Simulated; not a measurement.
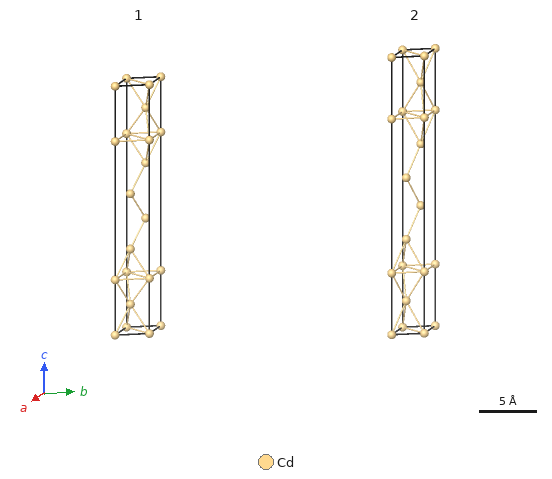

Two geometries of crystalline Cd (a generated structure, set up in R-3m), drawn at one scale. One is the start of a relaxation, the other its converged end. The picture is a ball-and-stick view of the conventional cell (3 times the calculation's cell), seen slightly off an axis. Lengths and directions refer to the drawn axes.

All numbers below come from DFT PBEsol, scalar-relativistic, plane waves, PAW. Set-up: plane-wave cutoff 420 eV; k-point mesh 18 × 18 × 18; occupations gaussian; smearing width 0.1 eV; no spin polarisation; cell and atoms relaxed; force threshold 0.01 eV/Å; at most 60 steps.

**Which one is relaxed?**

Structure 2 is the relaxed one. Case: Ag → Cd on all its sites, cell and atoms relaxed. The energy falls by 8.4 meV per atom in 7 accepted moves (11 points after the start). The largest force component goes from 0.0027 to 0.0025 eV/Å. Pressure: −0.10 GPa at the start and 0.00 GPa at the end. The line search rejected the trial steps at points 6, 7 of the run, counted from 0. At 2 points the geometry stayed and the basis and grid were re-selected for the new cell (energy shift of 0.3 meV per atom at most each time). The atoms keep their places relative to the cell (all moves are under 0.005 Å). The drawn cell changes as follows: a = b 3.088 → 2.946 Å (−4.6 %), c 22.696 → 25.287 Å (+11.4 %); the volume changes by +1.4 %. Among the contacts that change: Cd–Cd 3.080 → 3.277 Å, Cd–Cd 3.093 → 3.288 Å, Cd–Cd 3.088 → 2.946 Å. The space group stays R-3m (No. 166). The run took 10 min on 1 thread of Arm Neoverse V2, with other jobs on the host, peak memory 1.1 GiB.
